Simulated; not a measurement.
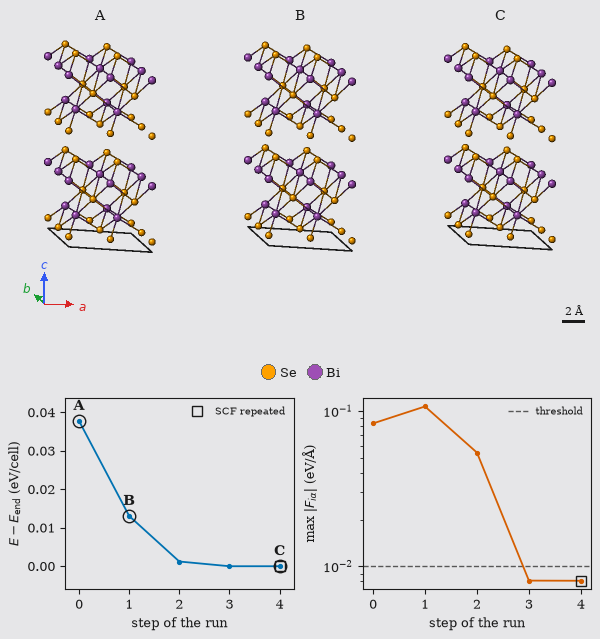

Frames of a constrained relaxation of a slab of composition Bi2Se3, marked on the history of the run. The picture is a ball-and-stick view of the 2 × 2 repeat of the cell, outlined in the plane, without the vacuum, seen slightly off an axis.

Case: bilayer, upper layer shifted by (0, 0).

Theory: DFT PBE+D3(BJ), scalar-relativistic, plane waves, PAW.

Input
```yaml
crystal:
  lattice:
    - [4.124344546, 0.0, 0.0]
    - [-2.062172273, 3.5717871508, 0.0]
    - [0.0, 0.0, 60.741106287]
  atoms:
    - { symbol: Se, position: [0.0, 0.0, 0.3570115511] }
    - { symbol: Bi, position: [0.3333333333, 0.6666666667, 0.3830189076] }
    - { symbol: Se, position: [0.6666666667, 0.3333333333, 0.4149235402] }
    - { symbol: Bi, position: [0.0, 0.0, 0.4468281729] }
    - { symbol: Se, position: [0.3333333333, 0.6666666667, 0.4728355293] }
    - { symbol: Se, position: [0.0, 0.0, 0.5271644707] }
    - { symbol: Bi, position: [0.3333333333, 0.6666666667, 0.5531718271] }
    - { symbol: Se, position: [0.6666666667, 0.3333333333, 0.5850764598] }
    - { symbol: Bi, position: [0.0, 0.0, 0.6169810924] }
    - { symbol: Se, position: [0.3333333333, 0.6666666667, 0.6429884489] }
  periodic: [true, true, false]
basis:
  ecutwfc: 420
kpoints:
  mp_grid: { grid: [12, 12, 1] }
  band_path:
    path:
      - [0, 0, 0]
      - [0.5, 0, 0]
      - [0.3333333333333, 0.3333333333333, 0]
      - [0, 0, 0]
    npoints: 8
hamiltonian:
  xc: pbe
  dispersion: d3bj
scf:
  occupations: { method: gaussian, width: 0.02 }
output:
  forces: true
  stress: true
  eigenvalues: true
  write_density: true
  write_potential: true
  elf: true
  volumetric_format: npy
relax:
  adjacent_minimum: "off"
  f_tol: 0.01
  max_steps: 50
  constraints: [{ sites: [0, 5], fix: xy }]
```

Command:
```bash
dft run input.yaml --threads 4 --pin off --max-ram 10240MiB --backend cpu --events-out ev --progress --plain --runs-dir out
```

**What happens along the run?**

The largest moves relative to the structure's centre, 0.24 Å, are those of Se1, Bi2, Bi9 and Se10. Se1 goes along the normal (+c). Largest moves by element: Se 0.24 Å, Bi 0.24 Å. The cell doesn't change. Near-neighbour distances that change, for instance: Bi7–Se8 3.070 → 3.065 Å. Over 3 accepted moves (4 points after the start) the energy falls by 37.8 meV per cell of the calculation. The largest force component goes from 0.083 to 0.0081 eV/Å. 1 step only repeated the SCF at the same geometry. From step 0 to 1: Se atoms move most (0.19 Å), energy −24.7 meV per cell of the calculation. From step 1 to 4: Se atoms move most (0.12 Å), energy −13.1 meV per cell of the calculation.

Run time: the PBE+D3(BJ) relaxation behind this (10 atoms in its input) needed 8.1 min (wall time) on 4 threads of Intel Xeon at 2.5 GHz (Skylake/Cascade Lake), with a peak memory of 3.2 GiB. The host was shared, and the program was a development build.
